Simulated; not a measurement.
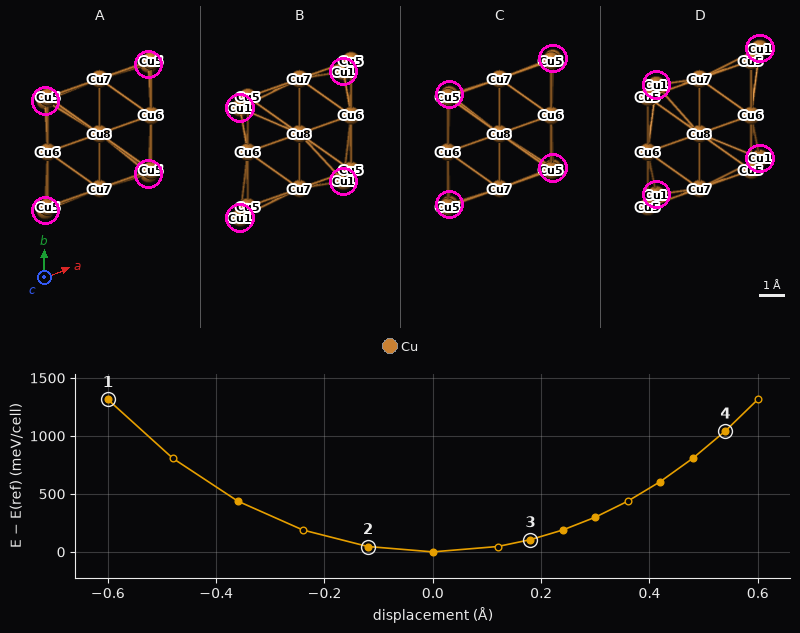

A scan of crystalline Cu (Fm-3m): a Cu atom (one in each cell of 8 atoms) is moved towards the nearest copy of atom 8 (Cu) at 3.615 Å, all else fixed. The frames are shuffled; the numbered points of the plot belong to them. Hollow markers are points alike by symmetry, not computed again. Style: ball-and-stick. Shown: the cell of the calculation, along the c axis. The ringed atoms are those of the scanned coordinate.

All numbers below come from DFT PBEsol, scalar-relativistic, plane waves, PAW. Settings: plane-wave cutoff 420 eV; k-point mesh 12 × 12 × 12; occupations gaussian; smearing width 0.15 eV; no spin polarisation. Energies (free energies at the smearing named) are counted from the cell as listed in its source, which wasn't relaxed.

Q: Match the frames to the points.

A: Point 1 is frame D (the displacement −0.60 Å, 1314 meV/cell); 2 is frame C (the displacement −0.12 Å, 46 meV/cell); 3 is frame A (the displacement 0.18 Å, 105 meV/cell); 4 is frame B (the displacement 0.54 Å, 1042 meV/cell). Of the computed points the lowest is at the displacement 0.00 Å, 0 meV/cell. The end points stand at 1314 meV/cell (−0.60 Å) and 1314 meV/cell (0.60 Å). The curvature at zero is about 6.5 eV/Å². The well is symmetric. At the highest point the shortest interatomic distance is 2.17 Å, against 2.56 Å in the reference. The distortion takes the space group from Fm-3m to I4mm.

Run times: 10 of the runs behind this (PBEsol single point; inputs of 8 atoms) took 25 to 81 s of wall time each (median 77 s), on 2 threads of Arm Neoverse V2. Launch command: `dft run input.yaml --threads 2 --pin off --max-ram 5120MiB --backend cpu --events-out ev --progress --plain --runs-dir out`. The hosts were shared with other jobs. The program was a development build.
